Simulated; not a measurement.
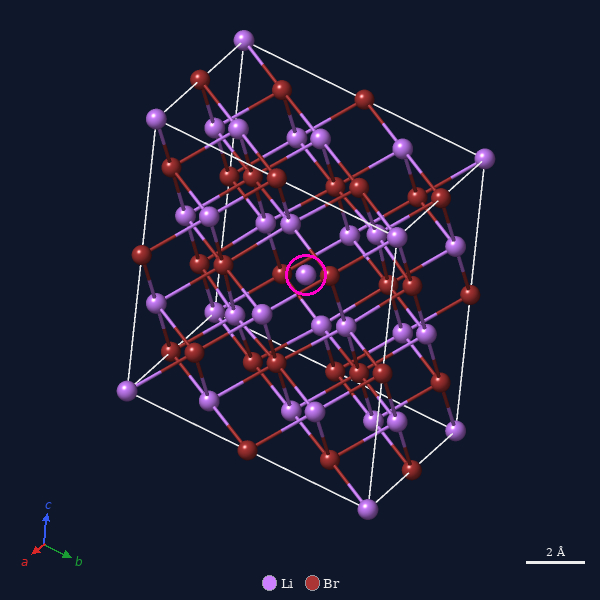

Ball-and-stick representation of a periodic structure, projected slightly off an axis. The wireframe shows the supercell. The host is LiBr, in a cell of 32 sites, and the cell is neutral. A ring marks the defect's site.

**What kind of defect was put in?**

Lithium on a bromine site (an antisite). It has no bonds drawn to it.

The atoms were relaxed in the host's cell with the program, DFT PBE, scalar-relativistic, plane waves, PAW.

Cost: the PBE relaxation behind this (32 atoms in its input) took 18 s (wall time) on 4 threads of Arm Neoverse V1, with a peak memory of 1.2 GiB. The machine was shared with other jobs. The program was a development build.
